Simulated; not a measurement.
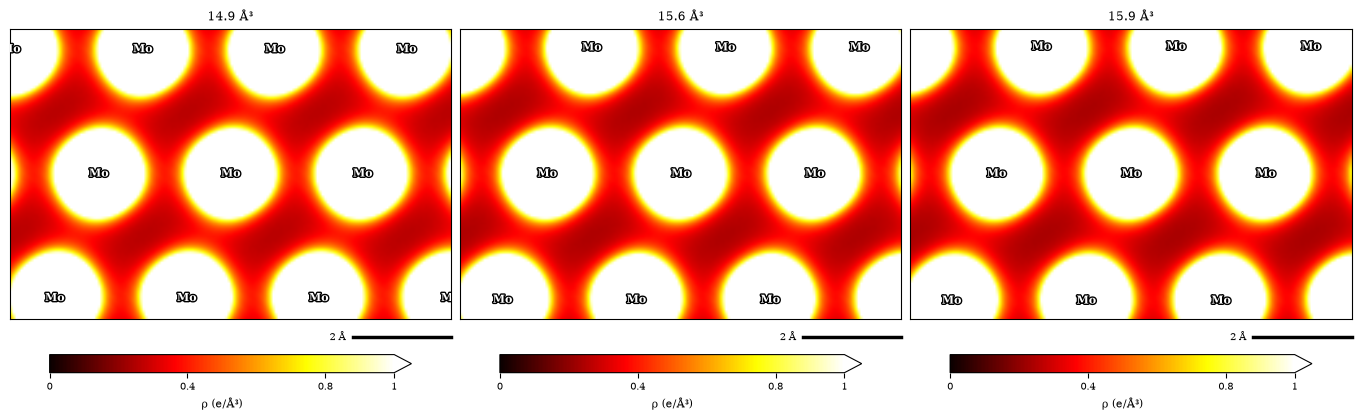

Mo. The valence electron density of cells scaled evenly to different volumes (given per atom above each panel), on the (011̄) plane of each (indices in the axes of the cell below), at one length scale and on one colour scale.

A structure from a database of computed crystals, not necessarily the ambient phase.

These are results of Kohn-Sham DFT of a periodic cell, PBEsol, built-in PAW, not measurements.

The density is the valence pseudo-density of a PAW calculation; it isn't the true density close to the nuclei.

The largest cell:

```yaml
crystal:
  lattice:
    - [-1.59430, 1.59430, 1.59430]
    - [1.59430, -1.59430, 1.59430]
    - [1.59430, 1.59430, -1.59430]
  atoms:
    - { symbol: Mo, position: [0.00000, 0.00000, 0.00000] }
```

| volume (Å³/atom) | Mo–Mo contact in the plane (Å) | ρ at its midpoint (e/Å³) | pressure (GPa) | 
| --- | --- | --- | --- |
| 14.94 | 2.687 | 0.401 | 7.5 | 
| 15.26 | 2.706 | ? | ? | 
| 15.57 | 2.725 | 0.378 | −4.5 | 
| 15.89 | 2.743 | 0.368 | −9.6 | 
| 16.21 | 2.761 | 0.358 | −14.2 | 

What values belong in the row with question marks?

Answer. Over the known rows ln ρ falls by 1.53 per Å of Mo–Mo distance (a least-squares line), which gives 0.389 e/Å³ at 2.706 Å; the calculation gives 0.389 e/Å³. For the pressure, a straight line in volume between the neighbouring rows gives 1.4 GPa; the calculation gives 1.2.

Time and hardware: 5 timed runs behind this (PBEsol single point) needed 1.9 to 2.6 s of wall time each (median 2.4 s), on one thread of Intel Xeon at 2.3 GHz. Launch command: `dft run input.yaml --threads 1 --pin off --max-ram 3584MiB --backend cpu --events-out ev --progress --plain --runs-dir out`. The hosts were shared, so the times are rough. The program was a development build.
